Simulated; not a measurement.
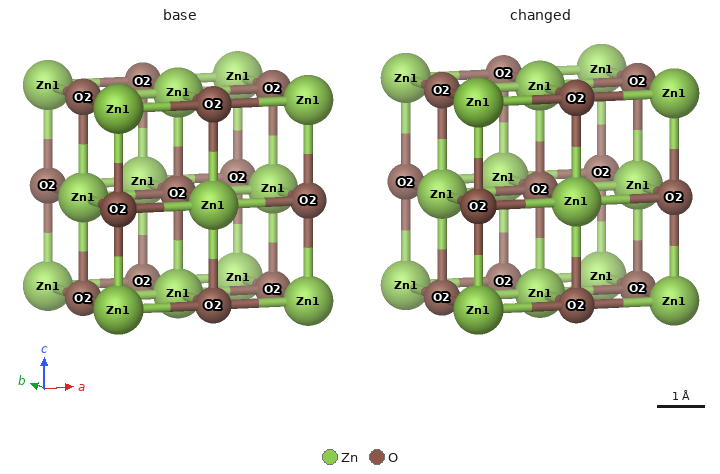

Left: a symmetric starting cell of ZnO. Right: the same structure after one change, at the same scale. A ball-and-stick model of the conventional cell (4 times the calculation's cell), seen slightly off an axis. Lengths and directions refer to the drawn axes.

Computed with an electronic-structure code, DFT PBE, scalar-relativistic, plane waves, PAW. Set-up: plane-wave cutoff 420 eV; k-point mesh 14 × 14 × 14; occupations gaussian; smearing width 0.05 eV; no spin polarisation.

> What distinguishes the right structure from the left one?

All lengths are scaled by +3.2 % (volume +9.8 %), the atoms keeping their fractional coordinates. No relaxation follows. The starting cell wasn't computed here and needn't be at equilibrium, so the pressure needn't be due to the change alone.

> How do the computed properties respond?

The pressure is −13.1 GPa (not all of it need come from the change, since the unchanged cell can be under pressure at this level too). All forces vanish by symmetry. Near-neighbour distances before and after: O–Zn 2.169 → 2.238 Å. The space group stays Fm-3m (No. 225).

Time and hardware: the PBE single point behind this (2 atoms in its input) needed 2.1 s of wall time on one thread (processor not recorded). The program was a development build.
